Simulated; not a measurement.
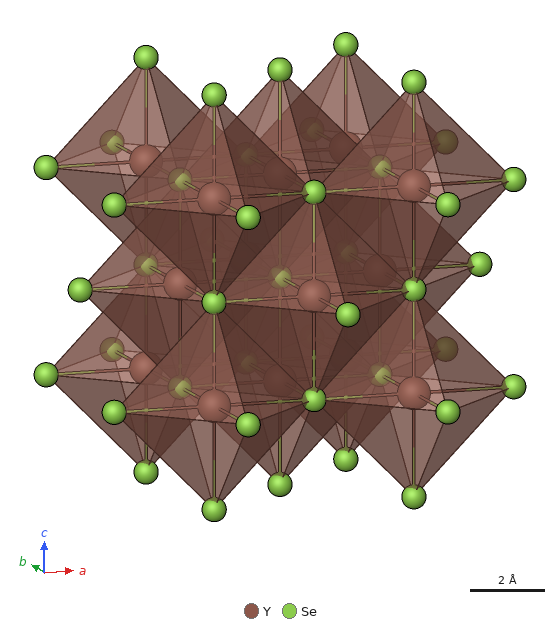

Reference structure: a symmetric starting cell of YSe. A polyhedral model of the conventional cell (4 times the calculation's cell), seen from a free direction. Lengths and directions refer to the drawn axes.

These are results of DFT LDA, scalar-relativistic, plane waves, PAW, not measurements. (plane-wave cutoff 420 eV; k-point mesh 12 × 12 × 12; occupations gaussian; smearing width 0.1 eV; no spin polarisation)

Now this is done to it. All lengths are scaled by −1.1 % (volume −3.2 %), the atoms keeping their fractional coordinates. No relaxation follows. The starting cell wasn't computed here and needn't be at equilibrium, so pressure and forces aren't due to the change alone.

### What does the calculation give for the changed structure?

Some distances before and after: Se–Y 2.875 → 2.844 Å. The space group stays Fm-3m (No. 225). The pressure is −2.2 GPa (not all of it need come from the change, since the unchanged cell can be under pressure at this level too). All forces vanish by symmetry.

The LDA single point behind this (2 atoms in its input) took 6.5 s of wall time on one thread (processor not recorded). Command: `dft run input.yaml --threads 1 --pin off --max-ram 1331MiB --backend cpu --events-out ev --progress --plain --runs-dir out`. The program was a development build.
